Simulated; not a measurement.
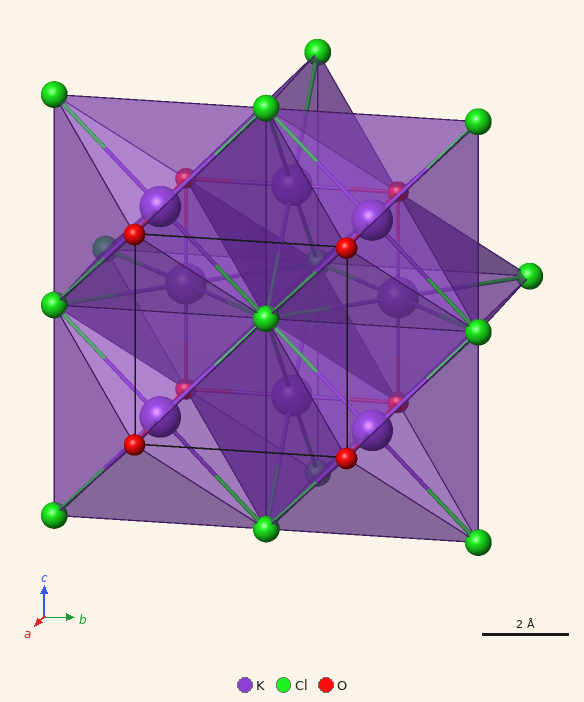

The structure (polyhedral view of the cell of the calculation, seen slightly off an axis; polyhedra are completed across the faces of the cell).

# K3ClO: band-structure calculation

K3ClO (5 atoms in the cell), computed with DFT, r2SCAN+rVV10, plane waves, PAW, no spin polarisation.

The structure derives from a Materials Project entry. The geometry comes from this level: r2scan-rvv10.

What the program printed:
```
scf.n_extra_bands = 5 over 20 filled bands (N_el = 40.0): the run solves 25 bands
Engine: dft, x86_64-unknown-linux-gnu
Pseudopotentials: kind: paw
Pseudopotential: K, paw, valence charge 9, recommended cutoff 500 eV (meta_gga), K.paw
Pseudopotential: Cl, paw, valence charge 7, recommended cutoff 500 eV (meta_gga), Cl.paw
Pseudopotential: O, paw, valence charge 6, recommended cutoff 500 eV (meta_gga), O.paw
Functional definition: r2SCAN+rVV10
  parameter k0 = 0.174
  parameter k1 = 0.065
  parameter a1 = 4.9479
  exchange = r2scan_x(k0 = k0, k1 = k1, a1 = a1)
  correlation = r2scan_c + rvv10(11.95, 0.0093)
Crystal: 5 atoms, lattice volume = 132.616 Å³
Basis set: ecut = 500 eV, 3407 PW (Γ), exchange–correlation on 180×180×180 points (64 copies of the dense FFT grid, shifted against one another)
Bands: 25, of which v1, the nominal top of the filled ones, is band 20 counted from 1 (19 counted from 0)
Symmetry: 2 space group operations
Space group: Pm (ITA 6), of the structure as read, at distance tolerance 5.1e-5 Å
k-points: 80 of 216 (time reversal used)
Non-local potential: K, projectors of the file, l = 0: 3, l = 1: 2, l = 2: 2
Non-local potential: Cl, projectors of the file, l = 0: 2, l = 1: 2, l = 2: 2
Non-local potential: O, projectors of the file, l = 0: 2, l = 1: 2, l = 2: 1
PAW form: soft (Blöchl's): semilocal exchange-correlation on the pseudo side does not see the compensation charge
rVV10 density: all electrons in the spheres
PAW frozen core: K, regenerated for the run's functional (the file was generated under x = pbe(κ = 0.804, μ = 0.2195149727645171), c = pbe(β = 0.06672455060314922))
PAW frozen core: Cl, regenerated for the run's functional (the file was generated under x = pbe(κ = 0.804, μ = 0.2195149727645171), c = pbe(β = 0.06672455060314922))
PAW frozen core: O, regenerated for the run's functional (the file was generated under x = pbe(κ = 0.804, μ = 0.2195149727645171), c = pbe(β = 0.06672455060314922))
PAW one-centre angular grid: K, 302 points (default); XC on 160 Gauss nodes
PAW one-centre angular grid: Cl, 302 points (default); XC on 160 Gauss nodes
PAW one-centre angular grid: O, 302 points (default); XC on 160 Gauss nodes
Initial density: superposition of atomic densities (neutral atoms: chi_scale 0, normalization atom), corrected by the library's trained network
Initial wavefunctions: pseudopotential atomic-orbital guess
Functional: x = r2scan, c = r2scan + rvv10(b = 11.95, C = 0.0093); τ floored in thin density (d = 2e-4 eV/Å³)
SCF iter   1: F=—  HF=-6281.525793 eV  |F-HF|=—  |Δ(HF+E_count)|=         —  Δρ=5.95e-3  dr2=5.13e-2  dr2_τ=4.75e-2  ethr=1.77e-3  ⟨swp⟩=7.1  Hψ=10021  notcnv=0
preconditioner: auto → Resta (q_TF=auto, 2.234 Å⁻¹)  ε∞=2.6  [insulator: Δε(μ)=1.640 eV  Ē_g=14.837 eV  σ=0.030 eV  W_gap=1.00  n_scr=26 (ndim 8)  ℏωp=18.8 eV  f_vac=0.083  D(μ)=0.00/eV (n_scr^D=0)  ε∞_Penn≈2.6]
SCF iter   2: F=—  HF=-6281.600041 eV  |F-HF|=—  |Δ(HF+E_count)|=   7.42e-2  Δρ=3.26e-3  dr2=5.89e-3  dr2_τ=2.11e-3  ethr=1.28e-4  ⟨swp⟩=2.9  Hψ=4444  notcnv=0  defer=79
SCF iter   3: F=—  HF=-6281.599236 eV  |F-HF|=—  |Δ(HF+E_count)|=   8.05e-4  Δρ=1.22e-3  dr2=1.69e-3  dr2_τ=1.32e-4  ethr=1.47e-5  ⟨swp⟩=2.0  Hψ=3535  notcnv=0  defer=79
SCF iter   4: F=—  HF=-6281.598959 eV  |F-HF|=—  |Δ(HF+E_count)|=   2.78e-4  Δρ=4.12e-4  dr2=1.51e-4  dr2_τ=2.14e-5  ethr=4.23e-6  ⟨swp⟩=2.7  Hψ=3494  notcnv=0  defer=79
SCF iter   5: F=—  HF=-6281.598949 eV  |F-HF|=—  |Δ(HF+E_count)|=   9.49e-6  Δρ=7.81e-5  dr2=1.12e-5  dr2_τ=8.81e-7  ethr=3.78e-7  ⟨swp⟩=2.0  Hψ=3079  notcnv=0  defer=79
SCF iter   6: F=—  HF=-6281.598948 eV  |F-HF|=—  |Δ(HF+E_count)|=   1.08e-6  Δρ=1.26e-5  dr2=2.65e-7  dr2_τ=2.08e-8  ethr=2.80e-8  ⟨swp⟩=2.0  Hψ=3066  notcnv=0  defer=79
SCF iter   7: F=-6281.598948 eV  HF=-6281.598948 eV  |F-HF|=1.03e-8  |Δ(HF+E_count)|=   2.03e-7  Δρ=4.12e-6  dr2=3.10e-8  dr2_τ=1.64e-9  ethr=2.50e-10  ⟨swp⟩=9.2  Hψ=9629  notcnv=0
SCF 1 converged in 7 iterations: F = -6281.598948 eV  dr2 = 3.10e-8
  greatest PAW one-centre occupation: 0.989 electrons in one spin orbital (limit 2), on the K atom at site 2 (counted from 0), in its partial waves of l = 0
```

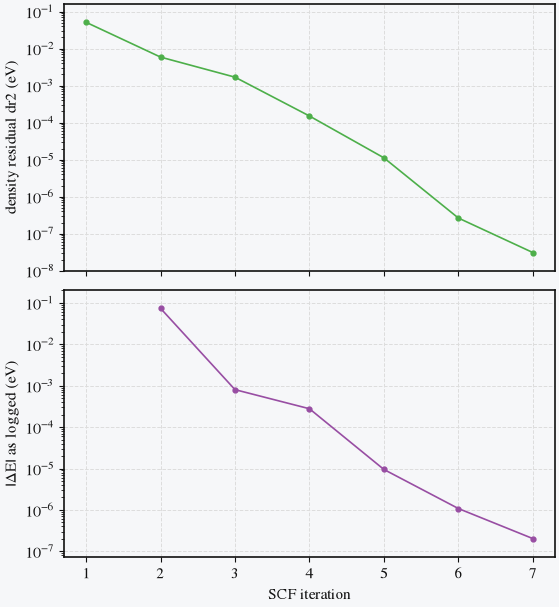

Convergence of the self-consistent field: density residual dr2 and size of the energy change against the SCF iteration. The residual falls at every step.

```
NSCF: frozen V_eff on 6 k-points
SCF converged after 7 iterations
Free energy (F): -6281.598948 eV
Harris-Foulkes:  -6281.598948 eV  (|F-HF|=1.03e-8)
Internal energy: -6281.598948 eV  (E = F + TS)
E sigma→0 (E₀):  -6281.598948 eV
Fermi energy:    5.283938 eV
--- Per-component energies (eV) ---
  E_band       = -350.319308
  E_kinetic    = 1101.322998
  E_local      = -2424.329490  (includes V_loc(G=0)·N_el)
  E_nonlocal   = 113.655602
  E_hartree    = 860.236894
  E_xc         = -578.502417
  E_vxc        = -802.347619  (∫ρ·V_xc dr)
  E_paw        = -3189.732671  (= ΣΔE_a)
  E_vpaw       = -107.240072  (= ΣTr[D̂ρ^β])
  E_aug_tail   = 0.000767  (compensation charges beyond the density's cutoff)
  E_vtau       = 48.140290  (kinetic-family band-sum trace: ∫τ·v_τ [+ j·A + Jᵃ·Aᵃ] dr)
  E_ewald      = -2163.493727
  E_core_change = -0.756903  (= ΣΔE_core)
  E_smearing   = -0.000000  (= −TS)
  E_closure    = 0.000000  (closes the sum)
  Σ components = -6281.598948   (vs F -6281.598948, Δ=0.00e0)
--- Forces (eV/Å), atoms counted from 1 ---
  atom   1  K      0.00003556     0.00000000     0.00032256
  atom   2  K      0.00015965     0.00000000    -0.00001908
  atom   3  K     -0.00007008    -0.00000000    -0.00014255
  atom   4  Cl     0.00013972    -0.00000000    -0.00007985
  atom   5  O     -0.00028105    -0.00000000    -0.00007850
  max |Σ_I F_I| component: 1.62e-5 eV/Å
--- Stress (GPa, compression-positive) ---
       -0.000130       0.000000       0.000429
        0.000000      -0.002244       0.000000
        0.000429       0.000000      -0.001882
  P = ⅓ Tr σ = -0.0014 GPa (-0.014 kbar)
--- Band table (eV; the first three rows and the last of 80) ---
  k-point 0: bands = ["-26.7589", "-26.6402", "-26.6401", "-11.8505", "-11.1471", "-9.7774", "-9.7774", "-9.7774", "-9.5430", "-9.5429", "-9.5429", "-9.0952", "-9.0952", "-9.0950", "0.4175", "0.4175", "0.4175", "4.5691", "4.5692", "4.5693", "5.9292", "7.7480", "7.7481", "9.4075", "9.4077"]
  k-point 1: bands = ["-26.7518", "-26.6469", "-26.6400", "-11.8575", "-11.2553", "-9.7581", "-9.7580", "-9.7171", "-9.5503", "-9.5502", "-9.5471", "-9.1078", "-9.1076", "-8.9888", "0.3196", "0.4044", "0.4045", "4.3178", "4.5378", "4.5381", "6.2644", "7.9446", "7.9546", "9.5351", "9.6306"]
  k-point 2: bands = ["-26.7335", "-26.6642", "-26.6398", "-11.8713", "-11.4332", "-9.7097", "-9.7097", "-9.6393", "-9.5739", "-9.5738", "-9.5554", "-9.1336", "-9.1335", "-8.7689", "0.1386", "0.3785", "0.3786", "3.8866", "4.4785", "4.4787", "7.0014", "8.3459", "8.4289", "9.8986", "10.2261"]
  k-point 79: bands = ["-26.6770", "-26.6769", "-26.6767", "-12.0755", "-11.8301", "-9.8431", "-9.8430", "-9.8430", "-9.3774", "-9.3773", "-9.3773", "-8.9358", "-8.9356", "-8.2536", "0.2844", "0.2844", "0.2844", "3.4580", "3.4580", "3.4580", "9.1081", "9.1200", "9.1203", "9.1204", "10.9169"]
```

File bands.tsv:
```
# k_distance	band_0	band_1	band_2	band_3	band_4	band_5	band_6	band_7	band_8	band_9	band_10	band_11	band_12	band_13	band_14	band_15	band_16	band_17	band_18	band_19	band_20	band_21	band_22	band_23	band_24
# fermi_ev = 5.283938
# lock_threshold_ev = 1e-6
# [0, 0, 0] at k_distance = 0.000000
# [-0.4999825735, 0, 0.5000174265] at k_distance = 0.871219
# [0, -0.5, 0] at k_distance = 1.938238
# [-0.499978107, -0.5, -0.499978107] at k_distance = 2.809457
# [-0.4999912866, 0, 0.0000087134] at k_distance = 3.680665
# [-0.4999912866, -0.5, 0.0000087134] at k_distance = 4.296708
# levels_relative_to = fermi_ev
# free_energy_ev = -6281.598948
# largest_residual_norms_ev = 1.272e-3 1.317e-3 1.311e-3 1.302e-3 4.139e-4 2.742e-4 2.868e-4 2.764e-4 3.038e-4 2.943e-4 2.828e-4 4.016e-4 3.890e-4 5.862e-4 1.605e-3 1.639e-3 1.352e-3 1.267e-3 5.975e-4 6.085e-4 5.931e-4 6.762e-4 1.071e-3 1.536e-3 1.358e-3
0.000000	-32.042873	-31.924188	-31.924028	-17.134440	-16.431084	-15.061386	-15.061318	-15.061297	-14.826934	-14.826811	-14.826800	-14.379154	-14.379128	-14.378985	-4.866473	-4.866468	-4.866431	-0.714808	-0.714775	-0.714597	0.645244	2.464110	2.464188	4.123538	4.123730
0.871219	-31.963255	-31.961399	-31.961196	-17.158041	-17.094284	-15.059923	-14.902922	-14.902885	-14.878250	-14.878088	-14.662249	-14.514374	-14.220686	-13.722254	-5.121882	-5.121826	-4.962054	-1.658676	-1.658610	-0.934514	3.550883	4.086822	4.258708	4.259060	5.279138
1.938238	-32.003073	-31.962033	-31.923646	-17.162068	-16.793412	-14.956217	-14.956059	-14.895622	-14.882593	-14.882551	-14.843531	-14.430866	-14.430738	-13.942815	-5.229657	-4.918236	-4.918199	-1.594204	-0.833611	-0.833423	2.241814	3.127037	3.467874	4.995407	5.559368
2.809457	-31.960904	-31.960864	-31.960664	-17.359455	-17.113994	-15.126993	-15.126941	-15.126941	-14.661371	-14.661265	-14.661245	-14.219761	-14.219554	-13.537491	-4.999541	-4.999508	-4.999500	-1.825987	-1.825985	-1.825925	3.824139	3.836102	3.836409	3.836434	5.633008
3.680665	-32.003182	-31.961793	-31.923775	-17.162069	-16.793523	-14.956217	-14.956196	-14.895724	-14.882371	-14.882363	-14.843668	-14.430947	-14.430922	-13.942392	-5.229685	-4.918249	-4.918243	-1.594195	-0.833679	-0.833643	2.241807	3.127322	3.467970	4.995331	5.559422
4.296708	-31.963208	-31.961443	-31.961199	-17.158043	-17.094267	-15.059928	-14.902891	-14.902862	-14.878278	-14.878083	-14.662270	-14.514336	-14.220715	-13.722295	-5.121875	-5.121836	-4.962048	-1.658660	-1.658617	-0.934471	3.550879	4.086805	4.258727	4.258984	5.279224
```

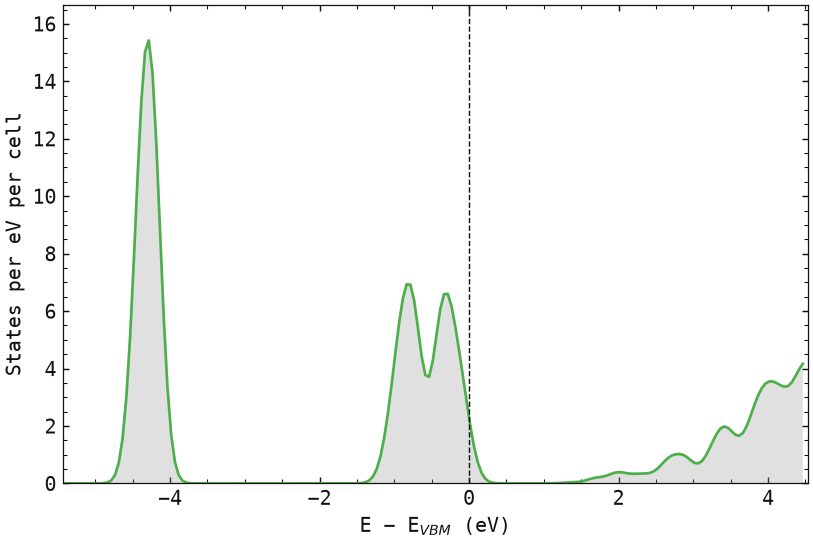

Density of states (the curve is built from the levels of the k mesh with Gaussians 0.3 eV wide, which also blur the band edges), with energies from the valence-band top. There is a gap of 1.36 eV on the k-point mesh. Small ripples come from the finite k-point mesh.

The run was set up as follows.

The input:
```yaml
crystal:
  lattice:
    - [5.0993789453, 0.0, 0.0201924581]
    - [0.0, 5.0996309298, 0.0]
    - [-0.0204164574, 0.0, 5.0995557956]
  atoms:
    - { symbol: K, position: [0.0146786638, 0.0, 0.4999856314] }
    - { symbol: K, position: [0.0142221384, 0.5, 0.9997709336] }
    - { symbol: K, position: [0.5144744167, 0.0, 0.0002347921] }
    - { symbol: Cl, position: [0.5144393022, 0.5, 0.5000156391] }
    - { symbol: O, position: [0.0144874789, 0.0, -6.9962e-06] }
kpoints:
  mp_grid: { grid: [6, 6, 6] }
  band_path:
    path:
      - [0.0, 0.0, 0.0]
      - [-0.4999825735, 0.0, 0.5000174265]
      - [0.0, -0.5, 0.0]
      - [-0.499978107, -0.5, -0.499978107]
      - [-0.4999912866, 0.0, 8.7134e-06]
      - [-0.4999912866, -0.5, 8.7134e-06]
    npoints: 1
hamiltonian:
  xc: r2scan
  dispersion: rvv10
scf:
  occupations: { method: fermi_dirac, width: 0.03 }
  n_extra_bands: 5
output:
  forces: true
  stress: true
  eigenvalues: true
```

Run as:
```bash
dft run input.yaml --threads 2 --pin off --max-ram 2211MiB --backend cpu --events-out ev --progress --plain --runs-dir out
```

Summary:

| quantity | value |
| --- | --- |
| outcome | converged |
| space group (tolerance 0.01 Å) | Pm-3m (221) |
| electrons treated | 40 |
| free energy | −6281.5989 eV |
| Fermi energy | 5.284 eV |
| gap on the k-point mesh | 1.36 eV |
| pressure | 0.00 GPa |
| largest force (length of the vector) | under 0.001 eV/Å |
| hardware | 2 threads of Intel Xeon (Granite Rapids), 32 GiB of memory available, shared host |
| wall time | 23 s (CPU time 46 s) |
| peak memory | 0.9 GiB |
